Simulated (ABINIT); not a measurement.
# Positron calculation of KTaO$_{3}$ (part 2 of 2)

Continued. System: KTaO$_{3}$ (Pm-3m, 5 atoms in the cell). Method: Kohn-Sham DFT of a periodic cell, PBE, JTH PAW PBE v2.0, no spin polarisation (ABINIT 10.8.3); cutoff 517.02 eV, 5×5×5 k-mesh, fermi-dirac of 0.05 eV. The structure derives from an entry of the Crystallography Open Database.

Geometry of the input (Å; fractional positions):
```
3.9883  0.0000  0.0000
0.0000  3.9883  0.0000
0.0000  0.0000  3.9883
Ta 0.0000  0.0000  0.0000
K  0.5000  0.5000  0.5000
O  0.0000  0.0000  0.5000
O  0.0000  0.5000  0.0000
O  0.5000  0.0000  0.0000
```

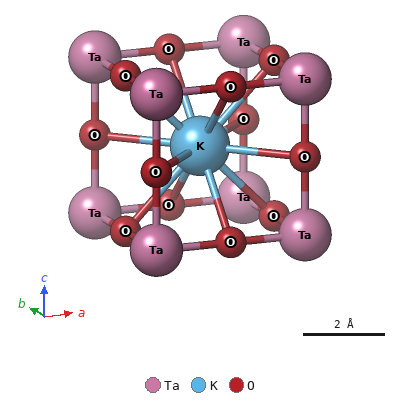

The structure as given in the input (ball-and-stick view of the cell of the calculation, seen slightly off an axis).

Output, continued:
```
 Mean square residual over all n,k,spin=   32.735E-07; max=  40.698E-05
 reduced coordinates (array xred) for    5 atoms
       0.000000000000      0.000000000000      0.000000000000
       0.500000000000      0.500000000000      0.500000000000
       0.000000000000      0.000000000000      0.500000000000
       0.000000000000      0.500000000000      0.000000000000
       0.500000000000      0.000000000000      0.000000000000
 rms dE/dt=  0.0000E+00; max dE/dt=  0.0000E+00; dE/dt below (all hartree)
    1       0.000000000000      0.000000000000      0.000000000000
    2       0.000000000000      0.000000000000      0.000000000000
    3       0.000000000000      0.000000000000      0.000000000000
    4       0.000000000000      0.000000000000      0.000000000000
    5       0.000000000000      0.000000000000      0.000000000000

 cartesian coordinates (angstrom) at end:
    1      0.00000000000000     0.00000000000000     0.00000000000000
    2      1.99414999863525     1.99414999863525     1.99414999863525
    3      0.00000000000000     0.00000000000000     1.99414999863525
    4      0.00000000000000     1.99414999863525     0.00000000000000
    5      1.99414999863525     0.00000000000000     0.00000000000000

 cartesian forces (hartree/bohr) at end:
    1     -0.00000000000000    -0.00000000000000    -0.00000000000000
    2     -0.00000000000000    -0.00000000000000    -0.00000000000000
    3     -0.00000000000000    -0.00000000000000    -0.00000000000000
    4     -0.00000000000000    -0.00000000000000    -0.00000000000000
    5     -0.00000000000000    -0.00000000000000    -0.00000000000000
 frms,max,avg= 0.0000000E+00 0.0000000E+00   0.000E+00  0.000E+00  0.000E+00 h/b

 cartesian forces (eV/Angstrom) at end:
    1     -0.00000000000000    -0.00000000000000    -0.00000000000000
    2     -0.00000000000000    -0.00000000000000    -0.00000000000000
    3     -0.00000000000000    -0.00000000000000    -0.00000000000000
    4     -0.00000000000000    -0.00000000000000    -0.00000000000000
    5     -0.00000000000000    -0.00000000000000    -0.00000000000000
 frms,max,avg= 0.0000000E+00 0.0000000E+00   0.000E+00  0.000E+00  0.000E+00 e/A
 length scales=  7.536794702800  7.536794702800  7.536794702800 bohr
              =  3.988299997270  3.988299997270  3.988299997270 angstroms
 Fermi (or HOMO) energy (hartree) =   0.11837   Average Vxc (hartree)=  -0.39673
 Eigenvalues (hartree) for nkpt=  10  k points:
 kpt#   1, nband= 24, wtk=  0.00800, kpt=  0.0000  0.0000  0.0000 (reduced coord)
  -2.40701   -1.17462   -1.17462   -1.17462   -0.92440   -0.56551   -0.53986   -0.53986
  -0.31988   -0.31988   -0.31988   -0.00964   -0.00964   -0.00964    0.04014    0.04014
   0.04014    0.05641    0.05641    0.05641    0.15913    0.15913    0.15913    0.32306
      occupation numbers for kpt#   1
   2.00000    2.00000    2.00000    2.00000    2.00000    2.00000    2.00000    2.00000
   2.00000    2.00000    2.00000    2.00000    2.00000    2.00000    2.00000    2.00000
   2.00000    2.00000    2.00000    2.00000    0.00000    0.00000    0.00000    0.00000
 prteigrs : prtvol=0 or 1, do not print more k-points.

--- !EnergyTerms
iteration_state     : {dtset: 1, }
comment             : Components of total free energy in Hartree
kinetic             :  3.70199379240391E+01
hartree             :  2.92912547317450E+01
xc                  : -2.10824529180681E+01
Ewald energy        : -1.03682236415820E+02
psp_core            :  9.66761441309174E+00
local_psp           : -7.88978706771454E+01
PAW spherical_terms : -8.50967300738583E+00
internal            : -1.36193425949544E+02
'-kT*entropy'       : -1.83683049797899E-12
total_energy        : -1.36193425949546E+02
total_energy_eV     : -3.70601191767650E+03
...

--- !EnergyTermsDC
iteration_state     : {dtset: 1, }
comment             : '"Double-counting" decomposition of free energy'
band_energy         : -1.90562274246302E+01
Ewald energy        : -1.03682236415820E+02
psp_core            :  9.66761441309174E+00
xc_dc               : -2.95722334628431E+01
PAW spherical_terms :  6.44965959341994E+00
internal            : -1.36193423296782E+02
'-kT*entropy'       : -1.83683049797899E-12
total_energy_dc     : -1.36193423296784E+02
total_energy_dc_eV  : -3.70601184549117E+03
...

--- !EnergyTermsWithPAWCore
iteration_state     : {dtset: 1, }
comment             : 'Components of total free energy, including PAW core contributions'
Total energy        : -1.64330800216465E+04
Total energy DC     : -1.64330800189937E+04
Total energy (eV)   : -4.47166887680136E+05
Total energy DC (eV): -4.47166887607950E+05
...

 Cartesian components of stress tensor (hartree/bohr^3)
  sigma(1 1)= -1.78330068E-04  sigma(3 2)=  0.00000000E+00
  sigma(2 2)= -1.78330068E-04  sigma(3 1)=  0.00000000E+00
  sigma(3 3)= -1.78330068E-04  sigma(2 1)=  0.00000000E+00

-Cartesian components of stress tensor (GPa)         [Pressure=  5.2467E+00 GPa]
- sigma(1 1)= -5.24665173E+00  sigma(3 2)=  0.00000000E+00
- sigma(2 2)= -5.24665173E+00  sigma(3 1)=  0.00000000E+00
- sigma(3 3)= -5.24665173E+00  sigma(2 1)=  0.00000000E+00

================================================================================
== DATASET  2 ==================================================================

--- !DatasetInfo
iteration_state: {dtset: 2, }
dimensions: {natom: 5, nkpt: 1, mband: 1, nsppol: 1, nspinor: 1, nspden: 1, mpw: 872, }
cutoff_energies: {ecut:  19.0, pawecutdg:  38.0, }
electrons: {nelect:   1.00000000E+00, charge:   0.00000000E+00, occopt:   2.00000000E+00, tsmear:   1.00000000E-02, }
meta: {optdriver: 0, ionmov: 0, optcell: 0, iscf: 17, paral_kgb: 0, }
...

 mkfilename : getden/=0, take file _DEN from output of DATASET   1.

 Exchange-correlation functional for the present dataset will be:
  GGA: Perdew-Burke-Ernzerhof functional - ixc=11
  J.P.Perdew, K.Burke, M.Ernzerhof, PRL 77, 3865 (1996)

 Real(R)+Recip(G) space primitive vectors, cartesian coordinates (Bohr,Bohr^-1):
 R(1)=  7.5367947  0.0000000  0.0000000  G(1)=  0.1326824  0.0000000  0.0000000
 R(2)=  0.0000000  7.5367947  0.0000000  G(2)=  0.0000000  0.1326824  0.0000000
 R(3)=  0.0000000  0.0000000  7.5367947  G(3)=  0.0000000  0.0000000  0.1326824
 Unit cell volume ucvol=  4.2811462E+02 bohr^3
 Angles (23,13,12)=  9.00000000E+01  9.00000000E+01  9.00000000E+01 degrees

 Coarse grid specifications (used for wave-functions):

 getcut: wavevector=  0.0000  0.0000  0.0000  ngfft=  30  30  30
         ecut(hartree)=     19.000   => boxcut(ratio)=   2.02858

 Fine grid specifications (used for densities):

 getcut: wavevector=  0.0000  0.0000  0.0000  ngfft=  45  45  45
         ecut(hartree)=     38.000   => boxcut(ratio)=   2.10382

--- Pseudopotential description ------------------------------------------------
- pspini: atom type   1  psp file is ./Ta.GGA_PBE-JTH.xml
 Pseudopotential format is: paw10
 basis_size (lnmax)=  6 (lmn_size= 18), orbitals=   0   0   1   1   2   2
 Spheres core radius: rc_sph= 2.41973345
 Shapefunction is SIN type: shapef(r)=[sin(pi*r/rshp)/(pi*r/rshp)]**2
 Radius for shape functions =  2.11065461
 Compensation charge density is not taken into account in XC energy/potential

- pspini: atom type   2  psp file is ./K.GGA_PBE-JTH.xml
 Pseudopotential format is: paw10
 basis_size (lnmax)=  5 (lmn_size= 13), orbitals=   0   0   1   1   2
 Spheres core radius: rc_sph= 2.10865939
 Shapefunction is SIN type: shapef(r)=[sin(pi*r/rshp)/(pi*r/rshp)]**2
 Radius for shape functions =  2.00653367
 Compensation charge density is not taken into account in XC energy/potential

- pspini: atom type   3  psp file is ./O.GGA_PBE-JTH.xml
 Pseudopotential format is: paw10
 basis_size (lnmax)=  4 (lmn_size=  8), orbitals=   0   0   1   1
 Spheres core radius: rc_sph= 1.41465230
 Shapefunction is SIN type: shapef(r)=[sin(pi*r/rshp)/(pi*r/rshp)]**2
 Radius for shape functions =  1.20231231
 Compensation charge density is not taken into account in XC energy/potential

--------------------------------------------------------------------------------

================================================================================

--- !BeginCycle
iteration_state: {dtset: 2, }
solver: {iscf: 17, nstep: 80, nline: 10, wfoptalg: 10, }
tolerances: {toldfe: 1.00E-07, }
...

     iter   Etot(hartree)      deltaE(h)  residm     nres2
 ETOT  1  -136.15013622891    -1.362E+02 3.228E-01 1.420E-01
 ETOT  2  -136.51307377302    -3.629E-01 4.599E-02 8.092E-02
 ETOT  3  -136.52391671339    -1.084E-02 6.949E-04 5.427E-02
 ETOT  4  -136.52399730826    -8.059E-05 4.931E-06 2.013E-02
 ETOT  5  -136.52399708020     2.281E-07 2.645E-07 2.540E-03
 ETOT  6  -136.52399786732    -7.871E-07 5.871E-10 2.274E-04
 ETOT  7  -136.52399795529    -8.798E-08 8.871E-12 4.647E-05
 ETOT  8  -136.52399797880    -2.351E-08 2.920E-15 8.091E-06

 At SCF step    8, etot is converged :
  for the second time, diff in etot=  2.351E-08 < toldfe=  1.000E-07

--- !ResultsGS
iteration_state: {dtset: 2, }
comment   : Summary of ground state results
lattice_vectors:
- [  7.5367947,   0.0000000,   0.0000000, ]
- [  0.0000000,   7.5367947,   0.0000000, ]
- [  0.0000000,   0.0000000,   7.5367947, ]
lattice_lengths: [   7.53679,    7.53679,    7.53679, ]
lattice_angles: [ 90.000,  90.000,  90.000, ] # degrees, (23, 13, 12)
lattice_volume:   4.2811462E+02
convergence: {deltae: -2.351E-08, res2:  8.091E-06, residm:  2.920E-15, diffor:  0.000E+00, }
etotal    :  -1.36523998E+02
entropy   :   0.00000000E+00
fermie    :  -3.30573780E-01
cartesian_stress_tensor: null
pressure_GPa: null
xred      :
- [  0.0000E+00,   0.0000E+00,   0.0000E+00, Ta]
- [  5.0000E-01,   5.0000E-01,   5.0000E-01,  K]
- [  0.0000E+00,   0.0000E+00,   5.0000E-01,  O]
- [  0.0000E+00,   5.0000E-01,   0.0000E+00,  O]
- [  5.0000E-01,   0.0000E+00,   0.0000E+00,  O]
cartesian_forces: null
force_length_stats: {min: null, max: null, mean: null, }
...

 Integrated electronic density in atomic spheres:
 ------------------------------------------------
 Atom  Sphere_radius  Integrated_density
    1        2.41973          0.03418794
    2        2.10866          0.05073055
    3        1.41465          0.01071857
    4        1.41465          0.01071857
    5        1.41465          0.01071857

--------------------------------------------------------------------------------
 Results for electron-positron annihilation:

 # Zero-positron density limit of Arponen and Pajanne fitted by Sterne & Kaiser
   + GGA corrections
   Ref.: P.A. Sterne and J.H. Kaiser, Phys. Rev. B 43, 13892 (1991)
         B. Barbiellini, M.J. Puska, T. Torsti and R.M. Nieminen, Phys. Rev. B 51, 7341 (1995)
 # Enhancement factor of Sterne & Kaiser
   Ref.: P.A. Sterne and J.H. Kaiser, Phys. Rev. B 43, 13892 (1991)

 Positron lifetime                         (ps)   =  1.75868492E+02
 Positron lifetime with IPM for core elec. (ps)   =  1.76696352E+02
 Annihilation rate                         (ns-1) =  5.68606684E+00
 Annihilation rate with IPM for core elec. (ns-1) =  5.65942639E+00

 Annihilation rate core/valence decomposition:
   Core    contribution to ann.rate          (ns-1) =  1.39995688E-01
   Valence contribution to ann.rate          (ns-1) =  5.54607115E+00
   Core    contribution to ann.rate with IPM (ns-1) =  1.09309609E-01
   Valence contribution to ann.rate with IPM (ns-1) =  5.55011678E+00

 Annihilation rate PAW decomposition:
   Plane-wave contribution to ann.rate          (ns-1) =  6.55013355E+00
   Plane-wave valence contribution to ann.rate  (ns-1) =  6.42012258E+00
   On-site core contribution to ann.rate        (ns-1) =  9.98472430E-03
   On-site valence contribution to ann.rate     (ns-1) = -8.74051431E-01
   Plane-wave contribution to ann.rate with IPM (ns-1) =  6.51199968E+00
   Plane-wave core contrb. to ann.rate with IPM (ns-1) =  7.24465462E-02

      (*) IPM=Independent particle Model

================================================================================

 ----iterations are completed or convergence reached----

 Mean square residual over all n,k,spin=   29.203E-16; max=  29.203E-16
 reduced coordinates (array xred) for    5 atoms
       0.000000000000      0.000000000000      0.000000000000
       0.500000000000      0.500000000000      0.500000000000
       0.000000000000      0.000000000000      0.500000000000
       0.000000000000      0.500000000000      0.000000000000
       0.500000000000      0.000000000000      0.000000000000
 rms dE/dt=  0.0000E+00; max dE/dt=  0.0000E+00; dE/dt below (all hartree)
    1       0.000000000000      0.000000000000      0.000000000000
    2       0.000000000000      0.000000000000      0.000000000000
    3       0.000000000000      0.000000000000      0.000000000000
    4       0.000000000000      0.000000000000      0.000000000000
    5       0.000000000000      0.000000000000      0.000000000000

 cartesian coordinates (angstrom) at end:
    1      0.00000000000000     0.00000000000000     0.00000000000000
    2      1.99414999863525     1.99414999863525     1.99414999863525
    3      0.00000000000000     0.00000000000000     1.99414999863525
    4      0.00000000000000     1.99414999863525     0.00000000000000
    5      1.99414999863525     0.00000000000000     0.00000000000000
 length scales=  7.536794702800  7.536794702800  7.536794702800 bohr
              =  3.988299997270  3.988299997270  3.988299997270 angstroms
 Fermi (or HOMO) energy (hartree) =  -0.33057   Average Vxc (hartree)=  -0.29653
 Eigenvalues (hartree) for nkpt=   1  k points:
 kpt#   1, nband=  1, wtk=  1.00000, kpt=  0.0000  0.0000  0.0000 (reduced coord)
  -0.33057

--- !EnergyTerms
iteration_state     : {dtset: 2, }
comment             : Components of total free energy in Hartree
kinetic             :  1.85309973563360E-01
local_psp           : -6.35125154294685E-01
PAW spherical_terms : -1.39653858673744E-01
positronic          : -5.89469039405052E-01
electronic          : -1.36193423296784E+02
electron_positron_interaction:  2.60314361069183E-01
total_energy        : -1.36522577975120E+02
total_energy_eV     : -3.71496860057804E+03
...

--- !EnergyTermsDC
iteration_state     : {dtset: 2, }
comment             : '"Double-counting" decomposition of free energy'
band_energy         : -3.30573779572185E-01
PAW spherical_terms :  0.00000000000000E+00
electron_positron_dc: -2.60315263516719E-01
positronic          : -5.90889043088899E-01
electronic          : -1.36193423296784E+02
electron_positron_interaction:  2.60314361069183E-01
total_energy_dc     : -1.36523997978804E+02
total_energy_dc_eV  : -3.71500724084675E+03
...

== END DATASET(S) ==============================================================
================================================================================

 -outvars: echo values of variables after computation  --------
            acell      7.5367947028E+00  7.5367947028E+00  7.5367947028E+00 Bohr
           etotal1    -1.3619342330E+02
           etotal2    -1.3652399798E+02
            fcart1    -0.0000000000E+00 -0.0000000000E+00 -0.0000000000E+00
                      -0.0000000000E+00 -0.0000000000E+00 -0.0000000000E+00
                      -0.0000000000E+00 -0.0000000000E+00 -0.0000000000E+00
                      -0.0000000000E+00 -0.0000000000E+00 -0.0000000000E+00
                      -0.0000000000E+00 -0.0000000000E+00 -0.0000000000E+00
            fcart2     9.9999999999E+99  9.9999999999E+99  9.9999999999E+99
                       9.9999999999E+99  9.9999999999E+99  9.9999999999E+99
                       9.9999999999E+99  9.9999999999E+99  9.9999999999E+99
                       9.9999999999E+99  9.9999999999E+99  9.9999999999E+99
                       9.9999999999E+99  9.9999999999E+99  9.9999999999E+99
           strten1    -1.7833006771E-04 -1.7833006771E-04 -1.7833006771E-04
                       0.0000000000E+00  0.0000000000E+00  0.0000000000E+00
           strten2     9.9999999999E+99  9.9999999999E+99  9.9999999999E+99
                       9.9999999999E+99  9.9999999999E+99  9.9999999999E+99
           xangst      0.0000000000E+00  0.0000000000E+00  0.0000000000E+00
                       1.9941499986E+00  1.9941499986E+00  1.9941499986E+00
                       0.0000000000E+00  0.0000000000E+00  1.9941499986E+00
                       0.0000000000E+00  1.9941499986E+00  0.0000000000E+00
                       1.9941499986E+00  0.0000000000E+00  0.0000000000E+00
             xred      0.0000000000E+00  0.0000000000E+00  0.0000000000E+00
                       5.0000000000E-01  5.0000000000E-01  5.0000000000E-01
                       0.0000000000E+00  0.0000000000E+00  5.0000000000E-01
                       0.0000000000E+00  5.0000000000E-01  0.0000000000E+00
                       5.0000000000E-01  0.0000000000E+00  0.0000000000E+00
 Calculation completed.
```

Key numbers:

- outcome: converged
- space group (tolerance 0.01 Å): Pm-3m (221)
- electrons treated: 40
- free energy: −3706.0118 eV
- positron lifetime (one of the program's estimates): 175.9 ps
- Fermi energy of the self-consistent step: 3.221 eV
- gap on the k-point mesh: 2.29 eV
- pressure: 5.25 GPa
- largest force (length of the vector): under 0.001 eV/Å

Notes:

Points of doubt noted for this run: PAW basis incomplete for positron. Spin–orbit coupling is left out, which matters for Ta. The cell is under a pressure of 5.2 GPa at this level, so it is not at its volume of zero pressure.

Hardware used: one thread of Arm Neoverse V1. The host was shared with other jobs.
